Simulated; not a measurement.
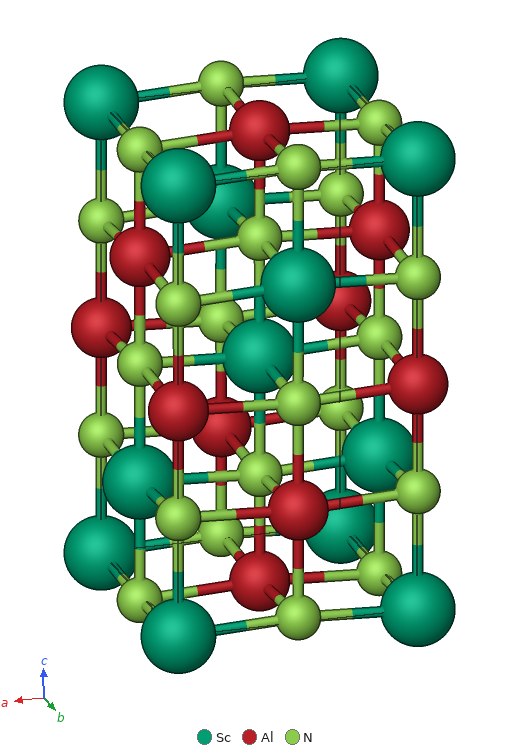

Structure drawing (ball-and-stick), viewed from a general direction. Atoms at the boundary of the drawn cell (a repeat of the simulation cell) (the box) are drawn once for each face, edge or corner they touch.

A stick is drawn for Al–N up to 2.50 Å, N–Sc up to 2.77 Å (cut-off distances).

The composition is ScAlN2.

What are the neighbours of Sc?

Answer. Each Sc has six N in an octahedral arrangement.

Is the bonded network molecular, chain-like, layered or three-dimensional?

Answer. The bonds build a three-dimensional framework.

The starting point was a structure listed in the Materials Project. The final geometry of a relaxation with DFT PBE, scalar-relativistic, plane waves, PAW is shown.

The PBE cell relaxation behind this (8 atoms in its input) needed 4.6 min (wall time) on 2 threads of Arm Neoverse V2, with a peak memory of 0.77 GiB. The host was shared, so the time is rough. The program was a development build.
